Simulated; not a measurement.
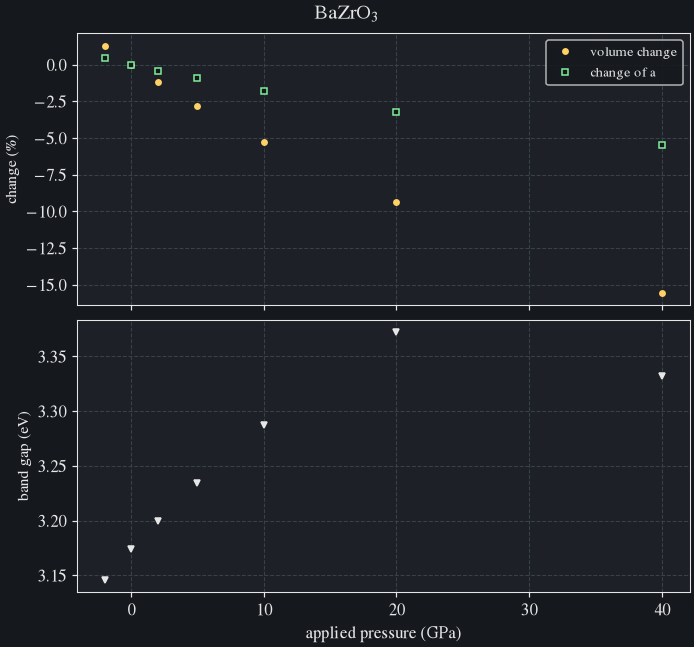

Calculation: volume, enthalpy and cell of a crystal along a series of hydrostatic pressures at zero temperature, keeping its symmetry; changes are against the given cell; the k mesh follows the cell and the gap; plane waves with PAW datasets, Γ-centred k mesh. Level: PBEsol, no spin polarisation.

```json
{"setting": "wave cutoff", "value": "420 eV"}
{"setting": "occupations", "value": "Gaussian"}
{"setting": "k mesh at zero pressure", "value": "6×6×6"}
{"setting": "smearing width at zero pressure", "value": "0.02 eV"}
```

Cell as given: a = 4.181 Å, b = 4.181 Å, c = 4.181 Å, α = 90.00°, β = 90.00°, γ = 90.00°; 5 atoms.

Volume change, band gap and change of a against applied pressure for BaZrO₃, space group Pm-3m (No. 221).

The change of b equals the change of a; the change of c equals the change of a.

The volume change falls from 1.29 % at applied pressure −2 GPa to −15.57 % at 40 GPa. The band gap stays open and runs from 3.146 eV at applied pressure −2 GPa to 3.332 eV at 40 GPa, with its largest value, 3.372 eV, at 20 GPa. The change of a falls from 0.43 % at applied pressure −2 GPa to −5.49 % at 40 GPa.

Timing: 7 timed runs behind this (inputs of 5 atoms) needed 8.3 to 19 s of wall time each (median 10 s), on one thread of AMD EPYC 7R43 (Zen 3). For example: PBEsol cell relaxation, 19 s. Launch command: `dft run input.yaml --threads 1 --pin off --max-ram 2560MiB --backend cpu --events-out ev --progress --plain --runs-dir out`. The hosts were shared with other jobs. The program was a development build.
